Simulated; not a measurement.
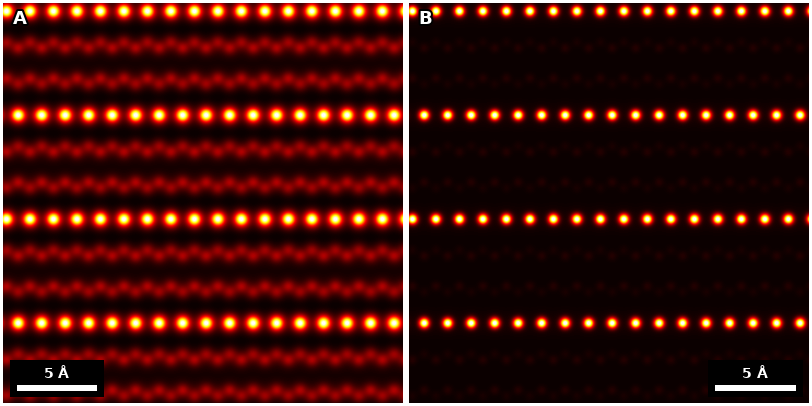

Two simulated images of the same area of Na2HgO2 (I4/mmm, No. 139) along [210], with a probe of 0.50 Å. One is incoherent Z contrast (Z^1.7 per atom), the other the projected potential of neutral atoms blurred by the probe (iDPC-like, thin sample). Brightness is counted from the darkest point of the image. Model: the end point of a relaxation with DFT, LDA, plane waves, PAW.

> Which panel is which, and how can one tell?

B is the Z-contrast image and A the potential image. The columns of 1 O per repeat reach about 2 % of the brightest peak (1 Hg) in B but about 21 % in A, mainly since the potential grows much more slowly with atomic number. The Na and O columns show clearly in A alone.
